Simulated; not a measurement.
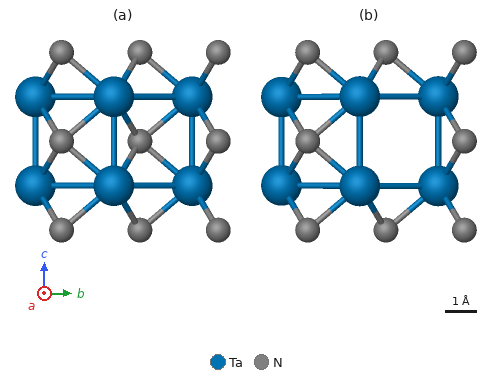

Left: perfect TaN. Right: the same region with one point defect, after relaxing the atoms in a supercell of 16 sites. The picture is a ball-and-stick view of the atoms within 4.6 Å of one point, in a slice 5.0 Å thick across the line of sight, seen along the a axis.

All numbers below come from DFT PBE, scalar-relativistic, plane waves, PAW. (plane-wave cutoff 420 eV; k-point mesh 5 × 5 × 5; occupations gaussian; smearing width 0.1 eV; no spin polarisation) The cell is small and the k-mesh coarse, so the numbers are rough. The axes drawn are those of the host's conventional cell.

**Which defect is it?**

A nitrogen atom is taken out (a vacancy).

The charge state of the cell is 0.

**How does the lattice respond?**

Around the empty N site the host had 6 Ta at 2.24 Å; after relaxation the nearest atoms are 6 Ta at 2.24 Å. Relaxing the atoms from the host's sites lowers the energy by 0.01 eV. At a tolerance of 0.02 Å the relaxed supercell has space group P-6m2.

Wall-clock times, where recorded: PBE single point (16 atoms), 9.4 s on 4 threads of Intel Xeon at 2.7 GHz; PBE relaxation (15 atoms), 43 s on 4 threads of Intel Xeon at 2.5 GHz (Skylake/Cascade Lake). This isn't a like-for-like benchmark. The machines were shared, so the times are rough. The program was a development build.
